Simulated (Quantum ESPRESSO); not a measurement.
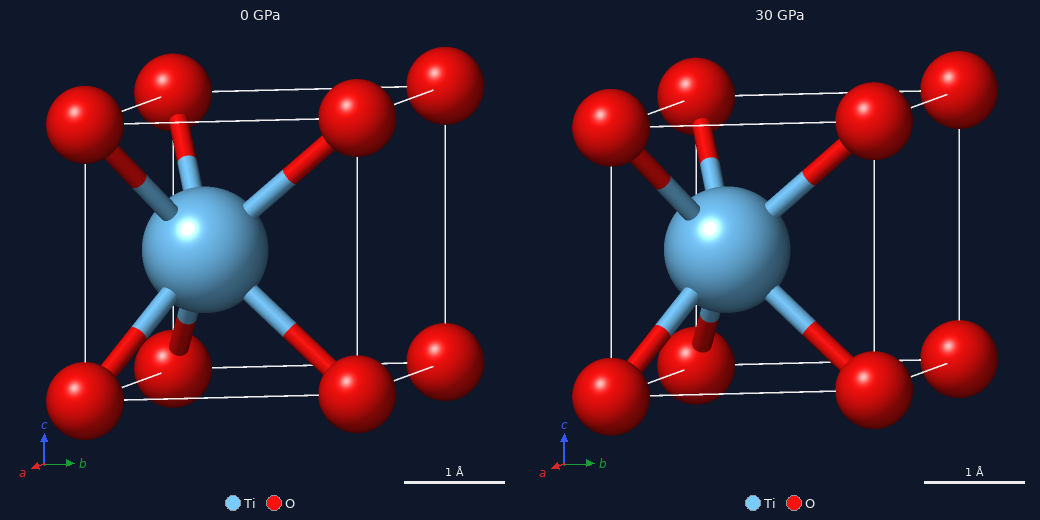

TiO, tungsten carbide (WC) type, space group P-6m2 (No. 187), relaxed (cell and atoms) under a series of hydrostatic pressures; the conventional cell is drawn at the lowest and the highest, to one scale (sticks follow a distance rule). The start was a structure as deposited in the Crystallography Open Database.

Alike in all runs: Quantum ESPRESSO 7.5; functional PBEsol; potentials GBRV 1.5 PBEsol; cutoff 707 eV; k mesh 10 × 10 × 8 on the run's cell of 2 atoms; occupations fermi-dirac, width 0.05 eV; no spin polarisation; no spin-orbit coupling.

| pressure (GPa) | volume (Å³/atom) | a (Å) | c (Å) |
| --- | --- | --- | --- |
| -0.1 | 9.423 | 2.790 | 2.795 |
| 1.9 | 9.351 | 2.782 | 2.789 |
| 4.9 | 9.248 | 2.772 | 2.781 |
| 9.9 | 9.090 | 2.754 | 2.767 |
| 19.9 | ? | ? | ? |
| 29.9 | 8.569 | 2.696 | 2.722 |

> Fit a third-order Birch-Murnaghan equation to the rows given and use it to fill in the volume that is left out.

The fit gives V0 = 9.42 Å³/atom, B0 = 258 GPa and B0′ = 4.3, which puts the volume at 19.9 GPa at 8.81 Å³/atom. The run gave volume 8.810 Å³/atom; a 2.723 Å; c 2.743 Å.

> Which axis yields most up to 30 GPa?

The a axis: a −3.4 %, c −2.6 %, against −9.1 % in volume.

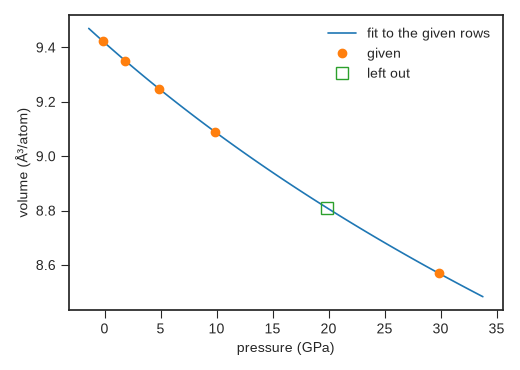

Volume against pressure, with the fit. The structure was kept in its own symmetry, so a change to another phase within this range wouldn't be seen.

Time and hardware: 6 timed runs behind this (PBEsol cell relaxation; inputs of 2 atoms) needed 61 to 74 s of wall time each (median 72 s), on 2 MPI ranks of Arm Neoverse V1. Launch command: `OMP_NUM_THREADS=1 mpirun -n 2 pw.x -nk 2 -in pw.in > pw.out`. The hosts were shared with other jobs, which can slow a run.
